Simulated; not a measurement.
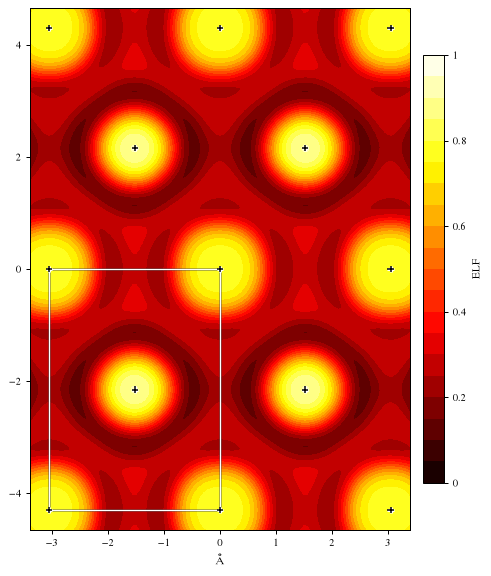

The ELF on a plane through atoms (crosses mark nuclei in the plane).

These are results of Kohn-Sham DFT of a periodic cell, PBEsol, built-in PAW, not measurements.

Candidates:
A. Zr, a = 3.64 Å, b = 3.64 Å, c = 3.64 Å, α = 90.00°, β = 90.00°, γ = 90.00°. Space group Im-3m; computed pressure about −8 GPa in this cell.
B. MnRh, a = 3.04 Å, b = 3.04 Å, c = 3.04 Å, α = 90.00°, β = 90.00°, γ = 90.00°. Space group Pm-3m; computed pressure about −10 GPa in this cell; spin-polarised.

Q: Which candidate gave the map?

A: Candidate B: MnRh on the (011) plane of the conventional cell, which holds Rh and Mn. Mn–Rh (2.64 Å): the ELF is about 0.30 at the midpoint: no localised pair shows between them.

Run times: of two timed runs behind this (PBEsol single point), the shorter needed 0.74 s of wall time and the longer 2.7 s, on 2 threads of Arm Neoverse V1 or Arm Neoverse V2. The hosts were shared, and the program was a development build.
